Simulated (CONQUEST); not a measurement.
## A series of single points on Cd$_{2}$TeSe

System: Cd$_{2}$TeSe (P3m1, 8 atoms in the cell).
Method: Kohn-Sham DFT of a periodic cell, PBEsol, PseudoDojo NC PBEsol, no spin polarisation (CONQUEST 1.3).

The 7 runs differ only in the geometry, by an even scaling of the cell at fixed fractional positions. The structure derives from a Materials Project entry.

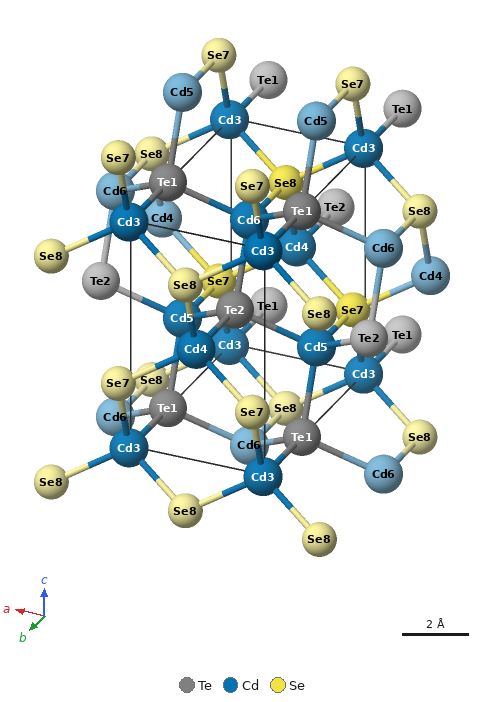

Figure 1. The structure of run 4 (ball-and-stick view of the cell of the calculation, seen at an oblique angle; neighbours outside the cell are drawn fainter; atoms are numbered from 1 in the order of the input).

**Input of run 4**
```
IO.Title Cd2TeSe
IO.Coordinates coords.dat
IO.FractionalAtomicCoords T
IO.Iprint 2
IO.Iprint_init 1
General.NumberOfSpecies 3
General.PseudopotentialType hamann
AtomMove.TypeOfRun static
AtomMove.FullStress T
Grid.PointsAlongX 48
Grid.PointsAlongY 72
Grid.PointsAlongZ 80
DM.SolutionMethod diagon
Diag.MPMesh T
Diag.GammaCentred T
Diag.MPMeshX 6
Diag.MPMeshY 4
Diag.MPMeshZ 4
Diag.kT 0.00183747
minE.SCTolerance 1e-6
SC.MaxIters 100
IO.AtomChargeOutput T
%block ChemicalSpeciesLabel
1 127.600 Te
2 112.410 Cd
3 78.960 Se
%endblock
```

Command:
```bash
OMP_NUM_THREADS=1 Conquest
```

Lattice vectors (Å) and fractional positions of run 4:
```
   4.491270    0.000000    0.000000
   0.000000    7.341330    0.000000
   0.000000    0.000000    7.779109
Te  0.000000  0.627887  0.000000
Te  0.500000  0.627887  0.500000
Cd  0.000000  0.015107  0.000000
Cd  0.500000  0.015107  0.500000
Cd  0.000000  0.483699  0.333333
Cd  0.500000  0.483699  0.833333
Se  0.000000  0.121308  0.333333
Se  0.500000  0.121308  0.833333
```

Run 5 has the same physical settings and fractional positions; its lattice vectors (Å) are:
```
   4.521015    0.000000    0.000000
   0.000000    7.389949    0.000000
   0.000000    0.000000    7.830627
```

**Results, with one run withheld**

| run | volume per atom (Å³) | free energy per atom, from the lowest run given (meV) | pressure (GPa) | gap on the mesh (eV) |
| --- | --- | --- | --- | --- |
| 1 | 30.138 | 9.33 | 2.29 | 0.39 |
| 2 | 30.779 | 2.48 | 1.15 | 0.35 |
| 3 | 31.420 | 0.00 | 0.12 | 0.31 |
| 4 | 32.061 | 1.29 | −0.74 | 0.26 |
| 5 | 32.703 | ? | ? | ? |
| 6 | 33.344 | 13.31 | −2.22 | 0.19 |
| 7 | 33.985 | 23.53 | −2.86 | 0.15 |

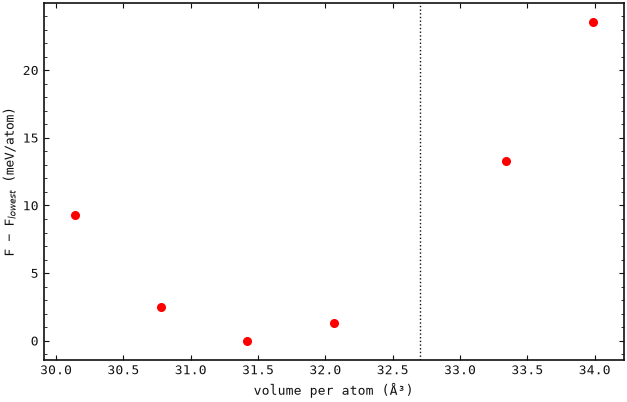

Figure 2. Free energy per atom of the runs given; the dotted line marks run 5.

Fit the runs given and predict run 5.

A cubic polynomial in V^(−2/3) (the Birch–Murnaghan form), fitted to the 6 runs given, misses them by at most 0.05 meV per atom. With x = V^(−2/3) − 0.09941 Å⁻², it reads F = 0.61338 − 1617.5 x + 9.884e+05 x² + 5.0379e+06 x³ (meV per atom). At run 5 it gives 5.83 meV per atom, and the run itself gives 5.83. The slope of the fit gives a pressure −dF/dV of −1.53 GPa there, and the run prints −1.50 GPa. The fit has its minimum at 31.517 Å³ per atom, where V d²F/dV² gives 45.4 GPa. Cell shape and fractional positions are held, so this is the stiffness under even scaling; the relaxed bulk modulus wasn't computed. The gap on the mesh goes, without turning, from 0.39 eV in run 1 to 0.15 eV in run 7; run 5 has 0.23 eV. These are gaps of this functional on this mesh, which can miss the band edges; they aren't the measured gap.

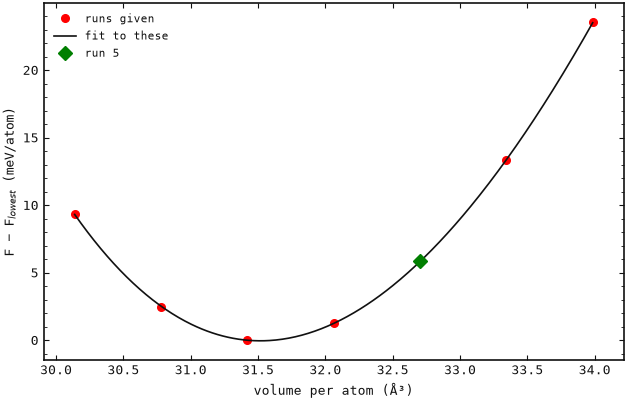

Figure 3. The fit and the withheld run.

**Some lines of the output (run 5)**
```
[...]
          DFT Total Energy                 :     -1152.450733810685733 Ha
          Free Energy (E-TS)               :     -1152.451143095417819 Ha
          DFT Total Energy                 :     -1152.450560297787433 Ha
          Free Energy (E-TS)               :     -1152.450980960389415 Ha
          DFT Total Energy                 :     -1152.450907592400199 Ha
          Free Energy (E-TS)               :     -1152.450974586090751 Ha
          DFT Total Energy                 :     -1152.450919916767361 Ha
          Free Energy (E-TS)               :     -1152.450973609339599 Ha
          DFT Total Energy                 :     -1152.450924820560431 Ha
          Free Energy (E-TS)               :     -1152.450973126518420 Ha
          DFT Total Energy                 :     -1152.450924491985461 Ha
      | Free Energy as E-TS      =     -1152.450973126518420 Ha
      |* DFT total energy        =     -1152.450924491985461 Ha
    force: Average pressure:     -1.49627126 GPa
```

Notes: With a small basis of atomic orbitals these values can differ much from converged plane-wave results.

Run times: 7 timed runs behind this (PBEsol equation of state) took 2.2 to 2.5 min of wall time each (median 2.4 min), on one thread of Intel Xeon Platinum 8259CL (Skylake/Cascade Lake). The hosts were shared with other jobs.
